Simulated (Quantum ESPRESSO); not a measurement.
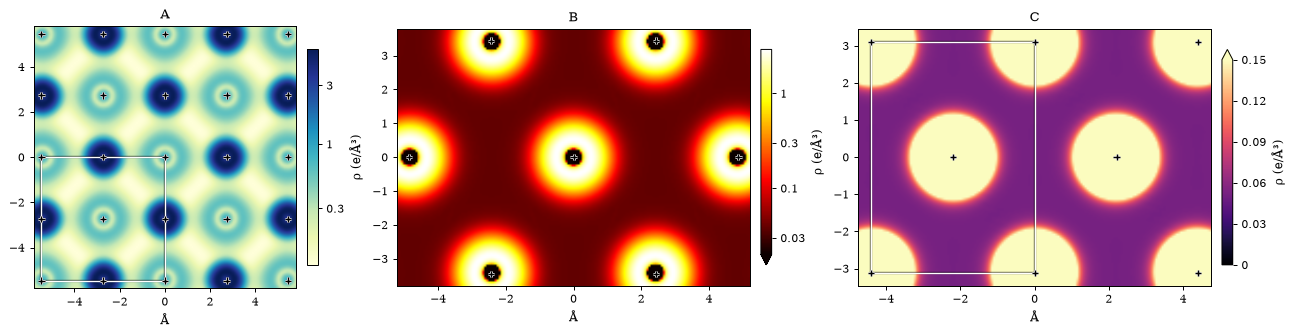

The valence charge density (pseudo) of 3 systems, each on a plane through atoms (crosses mark nuclei in the plane).

Theory: Quantum ESPRESSO 7.5, Kohn-Sham DFT of a periodic cell, PBE, SSSP 1.3 efficiency PBE.

System 1: Sr, the (011) plane of the conventional cell. Space group Im-3m.

```
CELL_PARAMETERS angstrom
4.87000 0.00000 0.00000
0.00000 4.87000 0.00000
0.00000 0.00000 4.87000
ATOMIC_POSITIONS crystal
Sr 0.00000 0.00000 0.00000
Sr 0.50000 0.50000 0.50000
```

System 2: Ca, the (011̄) plane of the conventional cell. Space group I4/mmm; a cell that goes back to a database of computed crystals (as listed there, or changed since), not necessarily the ambient phase.

```
Ca
1.0
     4.41041    0.00000    0.00000
     0.00000    4.41041    0.00000
     0.00000    0.00000    4.39223
Ca
2
Cartesian
  0.0000 0.0000 2.1961
  2.2052 2.2052 0.0000
```

System 3: ScAs, the (100) plane of the conventional cell. Space group Fm-3m.

```yaml
crystal:
  lattice:
    - [5.46400, 0.00000, 0.00000]
    - [0.00000, 5.46400, 0.00000]
    - [0.00000, 0.00000, 5.46400]
  atoms:
    - { symbol: As, position: [0.50000, 0.00000, 0.00000] }
    - { symbol: As, position: [0.00000, 0.50000, 0.00000] }
    - { symbol: As, position: [0.00000, 0.00000, 0.50000] }
    - { symbol: As, position: [0.50000, 0.50000, 0.50000] }
    - { symbol: Sc, position: [0.00000, 0.00000, 0.00000] }
    - { symbol: Sc, position: [0.50000, 0.50000, 0.00000] }
    - { symbol: Sc, position: [0.50000, 0.00000, 0.50000] }
    - { symbol: Sc, position: [0.00000, 0.50000, 0.50000] }
```

Question: Match each panel to its system.

Answer: Panel A is system 3, ScAs: the plane holds As and Sc. Sc–As (2.73 Å): ρ at the midpoint is about 0.28 e/Å³. Panel B is system 1, Sr: the plane holds Sr. Sr–Sr (4.22 Å): the density is about 0.04 e/Å³ at the midpoint. Panel C is system 2, Ca: the plane holds Ca. Ca–Ca (3.81 Å): ρ at the midpoint is about 0.05 e/Å³.

Timing: 3 timed runs behind this (PBE single point) needed 14 to 31 s of wall time each, on one thread of AMD EPYC 7R43 (Zen 3) or Intel Xeon 6975P-C (Granite Rapids). The hosts were shared, so the times are rough.
